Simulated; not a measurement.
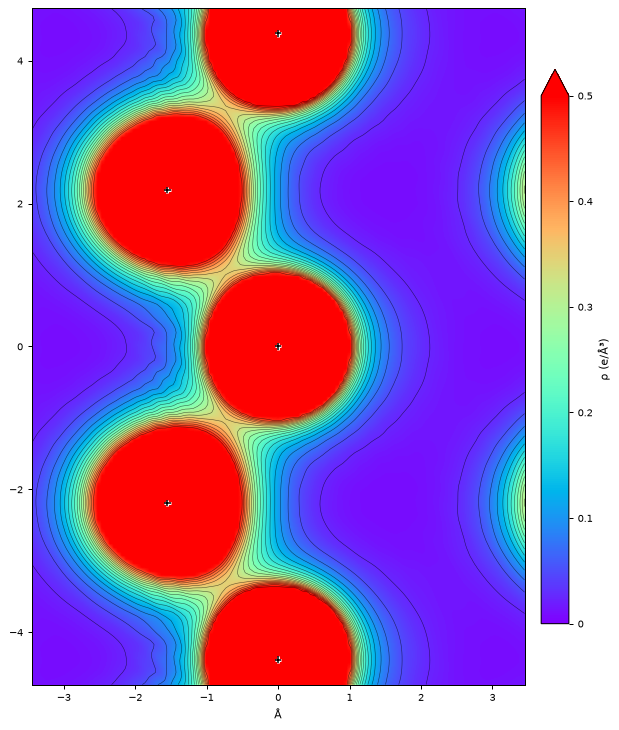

The valence pseudo-density on a plane through atoms (crosses mark nuclei in the plane).

Computed with DFT, PBE, plane waves, PAW.

Candidates:
A. SiO₂, a = 4.24 Å, b = 4.24 Å, c = 2.69 Å, α = 90.00°, β = 90.00°, γ = 90.00°. Space group P4₂/mnm; started from the measured structure prototype, which need not be the ambient phase.
B. CdSe, a = 6.20 Å, b = 6.20 Å, c = 6.20 Å, α = 90.00°, β = 90.00°, γ = 90.00°. Space group F-43m; a cell that goes back to a database of computed crystals (as listed there, or changed since), not necessarily the ambient phase; started from the database structure prototype, which need not be the ambient phase.

Question: Which candidate gave the map?

Answer: Candidate B: CdSe on the (011) plane of the conventional cell, which holds Cd and Se. Cd–Se (2.68 Å): the density is about 0.35 e/Å³ at the midpoint.

Cost: of two timed runs behind this (PBE relaxation; inputs of 2 to 6 atoms), the shorter took 3.6 s of wall time and the longer 11 s, on 2 threads of AMD EPYC 7R13 (Zen 3). The hosts were shared with other jobs. The program was a development build.
